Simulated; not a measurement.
System: rocksalt RbCl, space group Fm-3m (No. 225), 2 atoms in the primitive cell, relaxed with r2SCAN; cubic a = 6.612 Å. Starting point: PBE0, built-in PAW set, no spin polarisation, no spin-orbit coupling, 4×4×4 k mesh, 420 eV cutoff, fixed occupations. Many-body step: G0W0 with empty bands 535, screening cutoff 220 eV and frequency treatment contour deformation.

In PBE0 the smallest gap over these k points is 6.99 eV, with direct gaps of 6.99 eV at Γ, 8.38 eV at X and 10.01 eV at W.

### What does G0W0 give?

Over the k points that were corrected, the smallest gap goes from 6.99 eV in PBE0 (direct at Γ) to 8.55 eV in G0W0 (direct at Γ), a change of +1.56 eV (+22 %). Counted from the valence top, the lowest empty level moves by +1.56 eV at Γ, +1.72 eV at X and +1.73 eV at W; over the 8 points that were corrected the shifts run from +1.56 to +1.73 eV: a spread of 0.17 eV on a mean of 1.65 eV, so one scissor shift describes this level well. The quasiparticle weight (renormalisation factor) lies between 0.83 and 0.90 for the top filled and first empty levels.

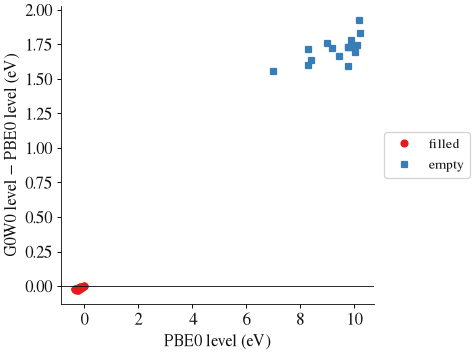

Change of each level from PBE0 to G0W0 against its PBE0 energy, both sets counted from their own valence top.

| k point | PBE0 direct gap (eV) | G0W0 direct gap (eV) |
| --- | --- | --- |
| Γ | 6.99 | 8.55 |
| X | 8.38 | 10.10 |
| W | 10.01 | 11.77 |

The k mesh is thin for GW. The PAW data sets were made with another functional. Bands, cutoffs and mesh are finite, so these values aren't at the basis limit.

Timing: the run behind this (2 atoms in its input) took 30 s of wall time on one NVIDIA H100 GPU, with 2 threads of AMD EPYC 7R13 (Zen 3). The host was shared, so the time is rough. The program was a development build.
